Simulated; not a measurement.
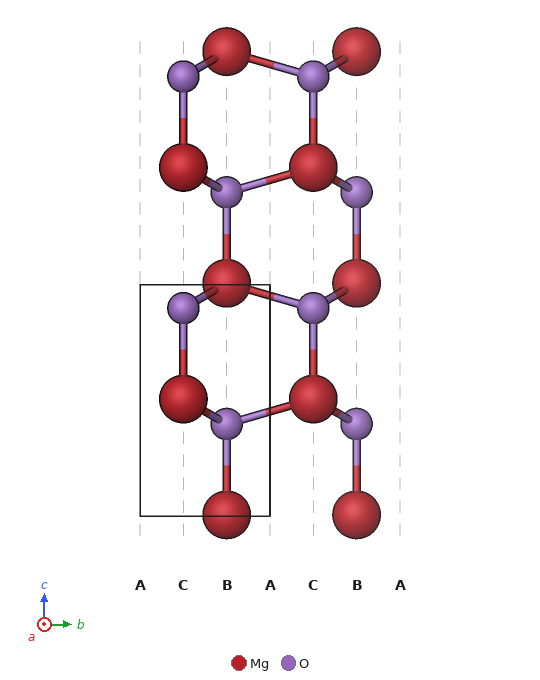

The picture looks along a close-packed row of the hexagonal mesh; c points upwards. The dashed lines mark the three columns A (0, 0), B (1/3, 2/3) and C (2/3, 1/3). The sequence starts with the first layer at or above the cell's origin.

The compound is MgO, taken as the geometry relaxed with DFT PBE, scalar-relativistic, plane waves, PAW.

List the layers of one repeat.

Answer. Mg(B) – O(B) – Mg(C) – O(C) (four layers in 5.12 Å).

How are the O layers alone stacked?

Answer. O layers alone: BC, the hexagonal close-packed type.

Which positions between or in the O layers do the other atoms fill?

Answer. Mg: two tetrahedral sites, counted in one hexagonal cell.

What short polytype symbol fits?

Answer. Polytype symbol 2H, the symbol of a tetrahedral polytype (number of double layers in the repeat and lattice).

A run of the PBE cell relaxation behind this (4 atoms in its input) took 15 s of wall time on 4 threads of Intel Xeon Platinum 8259CL (Skylake/Cascade Lake), with a peak memory of 0.47 GiB. The host was shared, so the time is rough. The program was a development build.
